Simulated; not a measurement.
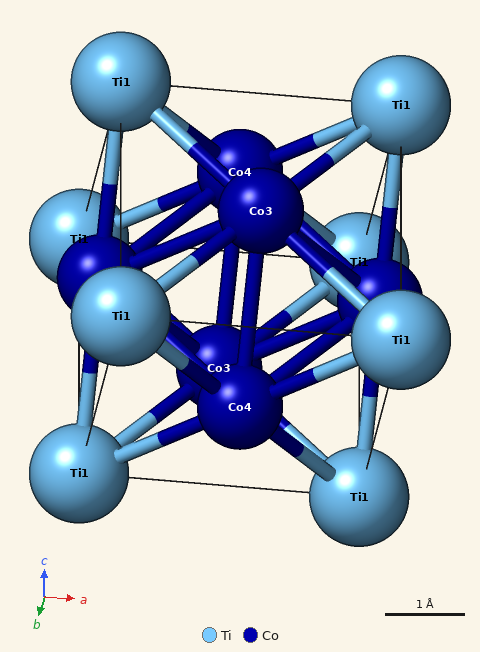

The starting point is a crystal of TiCo3 (set up in Pm-3m). The picture is a ball-and-stick view of the cell of the calculation, seen from a free direction.

Theory: DFT r2SCAN, scalar-relativistic, plane waves, PAW. (plane-wave cutoff 500 eV; k-point mesh 12 × 12 × 12; occupations gaussian; smearing width 0.1 eV; collinear spin)

Change: All lengths are scaled by −3.1 % (volume −9.0 %), the atoms keeping their fractional coordinates. No relaxation follows.

> Predict the response.

Among the bonded contacts that change: Co–Co 2.537 → 2.458 Å, Co–Ti 2.537 → 2.458 Å. The space group stays Pm-3m (No. 221). The energy rises by 70.1 meV per atom. Pressure: 0.0 GPa before, 23.7 GPa after. All forces vanish by symmetry. The absolute magnetisation per cell goes from 5.23 to 4.70 μB (net moment 2.84 and 2.80 μB). Both are metals.

Drawn alike, the variant:

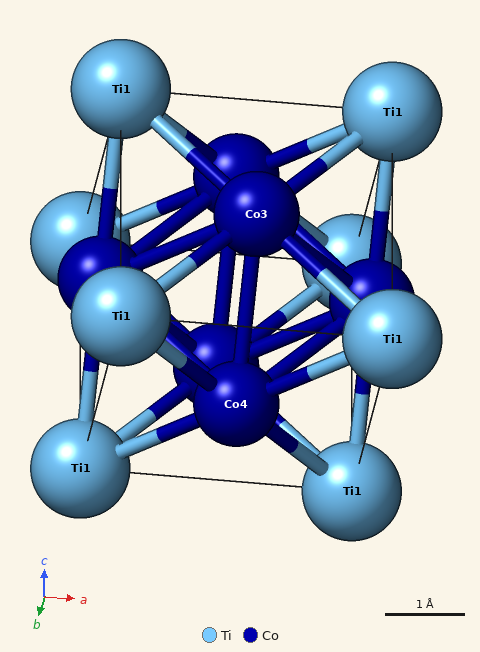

Run times: of two timed runs behind this (inputs of 4 atoms), the shorter took 2.2 min of wall time and the longer 6.6 min, on one thread of Intel Xeon Platinum 8259CL (Skylake/Cascade Lake) or Intel Xeon at 2.5 GHz (Skylake/Cascade Lake). The hosts were shared with other jobs. The program was a development build.
